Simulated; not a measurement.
GePdS3

Space group C2/m. The cell comes from a database of computed structures, not from a measurement.

```xyz
20
Lattice="14.7606 0.0000 0.0000 0.0000 3.4715 0.0000 -2.7581 0.0000 8.9039" Properties=species:S:1:pos:R:3 pbc="T T T"
Ge    7.7925    1.7358    2.6775
Ge    0.4121    0.0000    2.6775
Ge   11.5904    0.0000    6.2264
Ge    4.2101    1.7358    6.2264
Pd   13.0570    1.7358    0.2595
Pd    5.6767    0.0000    0.2595
Pd    6.3259    0.0000    8.6443
Pd   -1.0544    1.7358    8.6443
S     8.0042    0.0000    4.0635
S     0.6239    1.7358    4.0635
S    11.3787    1.7358    4.8404
S     3.9984    0.0000    4.8404
S     9.5181    1.7358    1.2508
S     2.1378    0.0000    1.2508
S     9.8648    0.0000    7.6530
S     2.4844    1.7358    7.6530
S    13.1049    0.0000    1.8255
S     5.7246    1.7358    1.8255
S     6.2779    1.7358    7.0784
S    -1.1024    0.0000    7.0784
```

Method: DFT r2SCAN, scalar-relativistic, plane waves, PAW.

> Predict the deformation density (crystal less neutral atoms): where will charge gather?

Ge–S (2.23 Å): Δρ is +0.18 e/Å³ at the midpoint, where it peaks: bond charge of a polar bond. Pd–S (2.34 Å): Δρ is +0.09 e/Å³ at the midpoint. Pd–Pd (3.45 Å): Δρ is +0.017 e/Å³ at the midpoint. Over the whole cell, outside the masked cores, the largest gain, 0.19 e/Å³, lies 1.0 Å from a sulfur nucleus and 1.2 Å from a germanium one, and the largest loss lies at the edge of the masked core of Pd. In all about 0.27 e an atom is rearranged against the free atoms. Bader charges: Ge +1.39, Pd +0.38 and S −0.71 to −0.52 e.

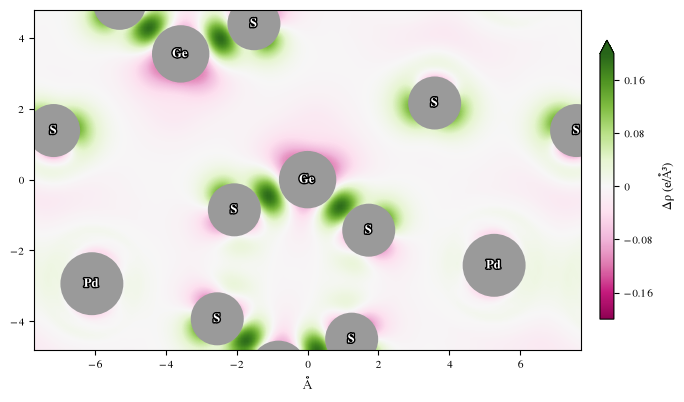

Computed deformation density: a map on the (010) plane of the conventional cell, with grey discs over the atomic cores.

Cores are masked to 0.8 Å (Ge), 0.9 Å (Pd) and 0.7 Å (S).

Core electrons are frozen (PAW), so the fields are smoothed inside the atomic spheres.

The run took 4 min on 2 threads of Arm Neoverse N1 (shared host), peak memory 1.5 GiB.
